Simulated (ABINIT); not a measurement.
## Run report: K, band-structure run (part 1 of 3)

The run: band-structure run of K (Im-3m, 1 atom in the cell). Method and program: Kohn-Sham DFT of a periodic cell, r2SCAN, unnamed-code PAW PBE default generated set, frozen core, no spin polarisation (ABINIT 10.8.3).

The structure derives from a Materials Project entry.

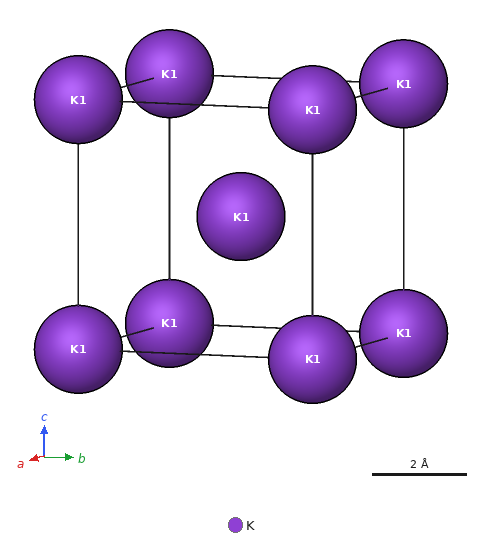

The input geometry (spheres-only view of the cell 2 times as large as that of the calculation, set on its symmetry axes, seen slightly off an axis; atoms are numbered from 1 in the order of the input). An atom can appear more than once, as a periodic image.

Key numbers

| quantity | value |
| --- | --- |
| outcome | converged |
| space group (tolerance 0.01 Å) | Im-3m (229) |
| electrons treated | 9 |
| free energy | −698.1042 eV |
| Fermi energy | 0.458 eV |
| gap on the k-point mesh | none (metallic) |
| pressure | −0.10 GPa |
| largest force (length of the vector) | under 0.001 eV/Å |
| hardware | 4 threads of Arm Neoverse V2, 24 GiB of memory available, shared host |
| wall time | 45 s (CPU time 3 min) |
| peak memory | 0.88 GiB |

Input file
```
ndtset 2

pp_dirpath "./"
pseudos "K.GGA_PBE-dft.xml"

acell 3*1.0 Angstrom
rprim
    -2.6975585167     2.6975585167     2.6975585167
     2.6975585167    -2.6975585167     2.6975585167
     2.6975585167     2.6975585167    -2.6975585167
ntypat 1
znucl 19
natom 1
typat 1
xred
     0.0000000000     0.0000000000     0.0000000000

ecut 18.0
pawecutdg 36.0

ixc -497498
usekden 1
pawxcdev 0

occopt 3
tsmear 0.05 eV

nstep 100

iomode 3
prtwf 0
prteig 0
prtebands 0
enunit 1
prtden1 1
prtkden1 1
prtvha1 1
prtvclmb1 1
prtpot1 1

kptopt1 1
ngkpt1 7 7 7
nshiftk1 1
shiftk1 0.0 0.0 0.0
nband1 9
tolvrs1 1.0e-7

iscf2 -2
getden2 1
getkden2 1
nband2 15
nbdbuf2 4
tolwfr2 1.0e-11
kptopt2 -5
ndivsm2 8
prteig2 1
prtvol2 -3
kptbounds2
     0.0000000000     0.0000000000     0.0000000000
     0.5000000000    -0.5000000000     0.5000000000
     0.0000000000     0.0000000000     0.5000000000
     0.0000000000     0.0000000000     0.0000000000
     0.2500000000     0.2500000000     0.2500000000
     0.5000000000    -0.5000000000     0.5000000000
```

Run as:
```bash
mpirun --bind-to none -np 4 abinit run.abi > log 2>&1
```

Output
```
.Version 10.8.3 of ABINIT
 DATASET    1 : space group Im -3 m (#229); Bravais cI (body-center cubic)
================================================================================
 Values of the parameters that define the memory need for DATASET  1.
     intxc =       0    ionmov =       0      iscf =      17    lmnmax =      19
     lnmax =       7     mgfft =      36  mpssoang =       3    mqgrid =    3001
     natom =       1  nloc_mem =       2    nspden =       1   nspinor =       1
    nsppol =       1      nsym =      48    n1xccc =       1    ntypat =       1
    occopt =       3   xclevel =       2
       mpw =        1945          nfft =       46656          nkpt =          20
 PAW method is used; the additional fine FFT grid is defined by:
   mgfftf=        48    nfftf =    110592
================================================================================
================================================================================

 DATASET    2 : space group Im -3 m (#229); Bravais cI (body-center cubic)
================================================================================
 Values of the parameters that define the memory need for DATASET  2.
     intxc =       0    ionmov =       0      iscf =      -2    lmnmax =      19
     lnmax =       7     mgfft =      36  mpssoang =       3    mqgrid =    3001
     natom =       1  nloc_mem =       2    nspden =       1   nspinor =       1
    nsppol =       1      nsym =      48    n1xccc =       1    ntypat =       1
    occopt =       3   xclevel =       2
       mpw =        1956          nfft =       46656          nkpt =          48
 PAW method is used; the additional fine FFT grid is defined by:
   mgfftf=        48    nfftf =    110592
================================================================================
================================================================================

--------------------------------------------------------------------------------
------------- Echo of variables that govern the present computation ------------
--------------------------------------------------------------------------------
 -outvars: echo values of preprocessed input variables --------
            acell      1.8897261259E+00  1.8897261259E+00  1.8897261259E+00 Bohr
              amu      3.90983000E+01
             ecut      1.80000000E+01 Hartree
           enunit           1
           getden1          0
           getden2          1
          getkden1          0
          getkden2          1
             iscf1         17
             iscf2         -2
              ixc     -497498
           jdtset        1    2
           kptopt1          1
           kptopt2         -5
         kptrlatt        7    0    0      0    7    0      0    0    7
          kptrlen1     6.18056829E+01
          kptrlen2     3.00000000E+01
            natom           1
            nband1          9
            nband2         15
           nbdbuf1          0
           nbdbuf2          4
           ndtset           2
           ndivsm1          0
           ndivsm2          8
            ngfft          36      36      36
          ngfftdg          48      48      48
             nkpt1         20
             nkpt2         48
            nstep         100
             nsym          48
           ntypat           1
           occopt           3
        pawecutdg      3.60000000E+01 Hartree
         pawxcdev           0
        prtebands           0
           prteig1          0
           prteig2          1
          prtkden           1
           prtpot1          1
           prtpot2          0
         prtvclmb1          1
         prtvclmb2          0
           prtvha1          1
           prtvha2          0
           prtvol1          0
           prtvol2         -3
            prtwf           0
            rprim     -2.6975585167E+00  2.6975585167E+00  2.6975585167E+00
                       2.6975585167E+00 -2.6975585167E+00  2.6975585167E+00
                       2.6975585167E+00  2.6975585167E+00 -2.6975585167E+00
           shiftk1     0.00000000E+00  0.00000000E+00  0.00000000E+00
           shiftk2     5.00000000E-01  5.00000000E-01  5.00000000E-01
          spgroup         229
           tolvrs1     1.00000000E-07
           tolvrs2     0.00000000E+00
           tolwfr1     0.00000000E+00
           tolwfr2     1.00000000E-11
           tsmear      1.83746611E-03 Hartree
            typat      1
          usekden           1
           useylm           1
            znucl       19.00000

================================================================================

 chkinp: Checking input parameters for consistency, jdtset=   1.

 chkinp: Checking input parameters for consistency, jdtset=   2.

================================================================================
== DATASET  1 ==================================================================

--- !DatasetInfo
iteration_state: {dtset: 1, }
dimensions: {natom: 1, nkpt: 20, mband: 9, nsppol: 1, nspinor: 1, nspden: 1, mpw: 1945, }
cutoff_energies: {ecut:  18.0, pawecutdg:  36.0, }
electrons: {nelect:   9.00000000E+00, charge:   0.00000000E+00, occopt:   3.00000000E+00, tsmear:   1.83746611E-03, }
meta: {optdriver: 0, ionmov: 0, optcell: 0, iscf: 17, paral_kgb: 0, }
...

 Real(R)+Recip(G) space primitive vectors, cartesian coordinates (Bohr,Bohr^-1):
 R(1)= -5.0976468  5.0976468  5.0976468  G(1)=  0.0000000  0.0980845  0.0980845
 R(2)=  5.0976468 -5.0976468  5.0976468  G(2)=  0.0980845  0.0000000  0.0980845
 R(3)=  5.0976468  5.0976468 -5.0976468  G(3)=  0.0980845  0.0980845  0.0000000
 Unit cell volume ucvol=  5.2986986E+02 bohr^3
 Angles (23,13,12)=  1.09471221E+02  1.09471221E+02  1.09471221E+02 degrees

 Coarse grid specifications (used for wave-functions):

 getcut: wavevector=  0.0000  0.0000  0.0000  ngfft=  36  36  36
         ecut(hartree)=     18.000   => boxcut(ratio)=   2.13487

 Fine grid specifications (used for densities):

 getcut: wavevector=  0.0000  0.0000  0.0000  ngfft=  48  48  48
         ecut(hartree)=     36.000   => boxcut(ratio)=   2.01277

--- Pseudopotential description ------------------------------------------------
- pspini: atom type   1  psp file is ./K.GGA_PBE-dft.xml
 Pseudopotential format is: paw10
 basis_size (lnmax)=  7 (lmn_size= 19), orbitals=   0   0   0   1   1   2   2
 Spheres core radius: rc_sph= 2.63805767
 Shapefunction is NUMERIC type: directly read from atomic data file
 Radius for shape functions =  2.63805767
 Compensation charge density is not taken into account in XC energy/potential

   1.90188693E+02                                ecore*ucvol(ha*bohr**3)
--------------------------------------------------------------------------------

================================================================================

--- !BeginCycle
iteration_state: {dtset: 1, }
solver: {iscf: 17, nstep: 100, nline: 4, wfoptalg: 10, }
tolerances: {tolvrs: 1.00E-07, }
...

     iter   Etot(hartree)      deltaE(h)  residm     nres2
 ETOT  1  -25.739560646595    -2.574E+01 8.344E-02 2.158E-01
 ETOT  2  -25.654853286538     8.471E-02 2.742E-03 1.431E-01
 ETOT  3  -25.654725592218     1.277E-04 1.642E-03 4.719E-02
 ETOT  4  -25.654799783607    -7.419E-05 2.212E-03 4.869E-03
 ETOT  5  -25.654852820922    -5.304E-05 4.312E-04 2.430E-04
 ETOT  6  -25.654857761369    -4.940E-06 7.697E-04 6.391E-05
 ETOT  7  -25.654857628454     1.329E-07 1.261E-04 1.420E-07
 ETOT  8  -25.654857636807    -8.353E-09 1.997E-04 6.127E-07
 ETOT  9  -25.654857634893     1.913E-09 6.825E-05 1.571E-09

 At SCF step    9       nres2   =  1.57E-09 < tolvrs=  1.00E-07 =>converged.

Result for kinetic energy density :

--------------------------------------------------------------------------------
 Total kinetic energy density [Ha/Bohr^3]
)     Maximum=    1.5242E+00  at reduced coord.    0.0000    0.0000    0.0000
)     Minimum=    9.3495E-05  at reduced coord.    0.7500    0.5000    0.2500
   Integrated=    9.2685E+00
--------------------------------------------------------------------------------

 Cartesian components of stress tensor (hartree/bohr^3)
  sigma(1 1)=  3.40265297E-06  sigma(3 2)=  0.00000000E+00
  sigma(2 2)=  3.40265297E-06  sigma(3 1)=  0.00000000E+00
  sigma(3 3)=  3.40265297E-06  sigma(2 1)=  0.00000000E+00

--- !ResultsGS
iteration_state: {dtset: 1, }
comment   : Summary of ground state results
lattice_vectors:
- [ -5.0976468,   5.0976468,   5.0976468, ]
- [  5.0976468,  -5.0976468,   5.0976468, ]
- [  5.0976468,   5.0976468,  -5.0976468, ]
lattice_lengths: [   8.82938,    8.82938,    8.82938, ]
lattice_angles: [109.471, 109.471, 109.471, ] # degrees, (23, 13, 12)
lattice_volume:   5.2986986E+02
convergence: {deltae:  1.913E-09, res2:  1.571E-09, residm:  6.825E-05, diffor: null, }
etotal    :  -2.56548576E+01
entropy   :   0.00000000E+00
fermie    :   1.68283631E-02
cartesian_stress_tensor: # hartree/bohr^3
- [  3.40265297E-06,   0.00000000E+00,   0.00000000E+00, ]
- [  0.00000000E+00,   3.40265297E-06,   0.00000000E+00, ]
- [  0.00000000E+00,   0.00000000E+00,   3.40265297E-06, ]
pressure_GPa:  -1.0011E-01
xred      :
- [  0.0000E+00,   0.0000E+00,   0.0000E+00,  K]
cartesian_forces: # hartree/bohr
- [ -0.00000000E+00,  -0.00000000E+00,  -0.00000000E+00, ]
force_length_stats: {min:   0.00000000E+00, max:   0.00000000E+00, mean:   0.00000000E+00, }
...

 Integrated electronic density in atomic spheres:
 ------------------------------------------------
 Atom  Sphere_radius  Integrated_density
    1        2.63806          7.78920853

================================================================================

 ----iterations are completed or convergence reached----

 Mean square residual over all n,k,spin=   87.627E-08; max=  68.246E-06
 reduced coordinates (array xred) for    1 atoms
       0.000000000000      0.000000000000      0.000000000000
 rms dE/dt=  0.0000E+00; max dE/dt=  0.0000E+00; dE/dt below (all hartree)
    1       0.000000000000      0.000000000000      0.000000000000

 cartesian coordinates (angstrom) at end:
    1      0.00000000000000     0.00000000000000     0.00000000000000

 cartesian forces (hartree/bohr) at end:
    1     -0.00000000000000    -0.00000000000000    -0.00000000000000
 frms,max,avg= 0.0000000E+00 0.0000000E+00   0.000E+00  0.000E+00  0.000E+00 h/b

 cartesian forces (eV/Angstrom) at end:
    1     -0.00000000000000    -0.00000000000000    -0.00000000000000
 frms,max,avg= 0.0000000E+00 0.0000000E+00   0.000E+00  0.000E+00  0.000E+00 e/A
 length scales=  1.889726125908  1.889726125908  1.889726125908 bohr
              =  1.000000000000  1.000000000000  1.000000000000 angstroms
 Fermi (or HOMO) energy (eV) =   0.45792   Average Vxc (eV)=  -5.76235
 Eigenvalues (   eV  ) for nkpt=  20  k points:
 kpt#   1, nband=  9, wtk=  0.00292, kpt=  0.0000  0.0000  0.0000 (reduced coord)
 -33.16259  -15.83956  -15.83956  -15.83956   -1.73703    5.14994    5.14994    5.14994
   6.06048
 prteigrs : prtvol=0 or 1, do not print more k-points.

--- !EnergyTerms
iteration_state     : {dtset: 1, }
comment             : Components of total free energy in Hartree
kinetic             :  9.26851534563600E+00
hartree             :  1.01013507708429E+01
xc                  : -4.85810390659226E+00
Ewald energy        : -1.44565679359671E+01
psp_core            :  3.58934726831941E-01
local_psp           : -2.86055149522548E+01
PAW spherical_terms :  2.53678587654373E+00
internal            : -2.56546000749596E+01
'-kT*entropy'       : -2.47782735694984E-04
total_energy        : -2.56548478576953E+01
total_energy_eV     : -6.98103974137625E+02
...

--- !EnergyTermsDC
iteration_state     : {dtset: 1, }
comment             : '"Double-counting" decomposition of free energy'
band_energy         : -5.94850130462905E+00
Ewald energy        : -1.44565679359671E+01
psp_core            :  3.58934726831941E-01
xc_dc               : -8.60932587476013E+00
PAW spherical_terms :  3.00085053636672E+00
internal            : -2.56546098521576E+01
'-kT*entropy'       : -2.47782735694984E-04
total_energy_dc     : -2.56548576348933E+01
total_energy_dc_eV  : -6.98104240188737E+02
...

--- !EnergyTermsWithPAWCore
iteration_state     : {dtset: 1, }
comment             : 'Components of total free energy, including PAW core contributions'
Total energy        : -5.99915884491096E+02
Total energy DC     : -5.99915894268294E+02
Total energy (eV)   : -1.63245428479865E+04
Total energy DC (eV): -1.63245431140376E+04
...

 Cartesian components of stress tensor (hartree/bohr^3)
  sigma(1 1)=  3.40265297E-06  sigma(3 2)=  0.00000000E+00
  sigma(2 2)=  3.40265297E-06  sigma(3 1)=  0.00000000E+00
  sigma(3 3)=  3.40265297E-06  sigma(2 1)=  0.00000000E+00

-Cartesian components of stress tensor (GPa)         [Pressure= -1.0011E-01 GPa]
- sigma(1 1)=  1.00109507E-01  sigma(3 2)=  0.00000000E+00
- sigma(2 2)=  1.00109507E-01  sigma(3 1)=  0.00000000E+00
- sigma(3 3)=  1.00109507E-01  sigma(2 1)=  0.00000000E+00

================================================================================
== DATASET  2 ==================================================================

--- !DatasetInfo
iteration_state: {dtset: 2, }
dimensions: {natom: 1, nkpt: 48, mband: 15, nsppol: 1, nspinor: 1, nspden: 1, mpw: 1956, }
cutoff_energies: {ecut:  18.0, pawecutdg:  36.0, }
electrons: {nelect:   9.00000000E+00, charge:   0.00000000E+00, occopt:   3.00000000E+00, tsmear:   1.83746611E-03, }
meta: {optdriver: 0, ionmov: 0, optcell: 0, iscf: -2, paral_kgb: 0, }
...

 mkfilename : getden/=0, take file _DEN from output of DATASET   1.

 mkfilename : getkden/=0, take file _KDEN from output of DATASET   1.

 Real(R)+Recip(G) space primitive vectors, cartesian coordinates (Bohr,Bohr^-1):
 R(1)= -5.0976468  5.0976468  5.0976468  G(1)=  0.0000000  0.0980845  0.0980845
 R(2)=  5.0976468 -5.0976468  5.0976468  G(2)=  0.0980845  0.0000000  0.0980845
 R(3)=  5.0976468  5.0976468 -5.0976468  G(3)=  0.0980845  0.0980845  0.0000000
 Unit cell volume ucvol=  5.2986986E+02 bohr^3
 Angles (23,13,12)=  1.09471221E+02  1.09471221E+02  1.09471221E+02 degrees

 Coarse grid specifications (used for wave-functions):

 getcut: wavevector=  0.0000  0.0000  0.0000  ngfft=  36  36  36
         ecut(hartree)=     18.000   => boxcut(ratio)=   2.13487

 Fine grid specifications (used for densities):

 getcut: wavevector=  0.0000  0.0000  0.0000  ngfft=  48  48  48
         ecut(hartree)=     36.000   => boxcut(ratio)=   2.01277
--------------------------------------------------------------------------------
```
